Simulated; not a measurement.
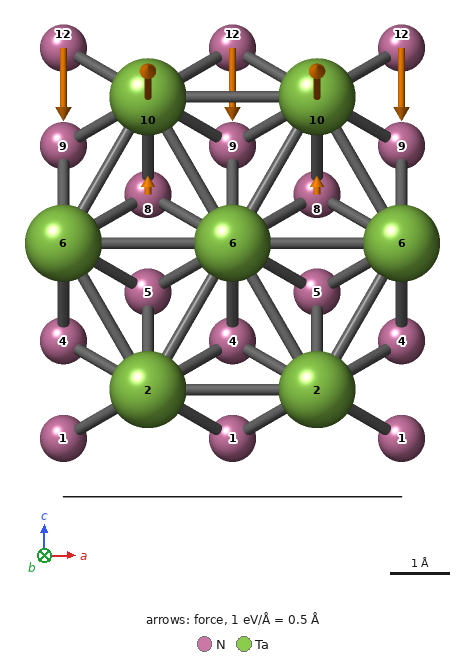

Starting geometry of a slab of composition TaN (cut from the P6_3/mmc phase) with the computed forces as orange arrows. Style: ball-and-stick. Shown: the 2 × 1 repeat of the cell, outlined in the plane, without the vacuum, along the b axis.

Case: clean slab, lower half held. The slab is the (1 0 0) face of TaN. 5 atoms are held fixed.

The calculation used DFT r2SCAN, scalar-relativistic, plane waves, PAW. (plane-wave cutoff 500 eV; k-point mesh 10 × 5 × 1; occupations gaussian; smearing width 0.1 eV; no spin polarisation; dipole correction; atoms relaxed in a fixed cell; force threshold 0.03 eV/Å; at most 70 steps)

What follows when this structure is relaxed?

It isn't relaxed: the largest force vector, on Ta atoms, is 2.85 eV/Å. The final displacements follow the starting forces only in part (cosine between the two patterns 0.79). Over 5 geometry steps the energy falls by 0.472 eV per cell of the calculation. Largest force component left free by the constraints: 2.6 eV/Å at the start, 0.0061 eV/Å at the end. The atom that moves furthest is an N atom (0.21 Å along the normal (−c)). Largest moves by element: N 0.21 Å, Ta 0.08 Å. The cell stays as it was. Near-neighbour distances that change, for instance: Ta–Ta 2.946 → 2.793 Å, Ta–Ta 2.946 → 3.099 Å, N–Ta 2.231 → 2.114 Å, N–Ta 2.231 → 2.159 Å. Among the angles between lasting bonds that change: Ta–N–Ta 135.9° → 144.5°, Ta–N–Ta 81.1° → 86.7°, Ta–N–Ta 82.6° → 86.3°.

Time and hardware: a run of the r2SCAN relaxation behind this (12 atoms in its input) took 4.2 min of wall time on 4 threads of AMD EPYC 7R43 (Zen 3), with a peak memory of 2 GiB. The command was `dft run input.yaml --threads 4 --pin off --max-ram 10240MiB --backend cpu --events-out ev --progress --plain --runs-dir out`. The host was shared, and the program was a development build.
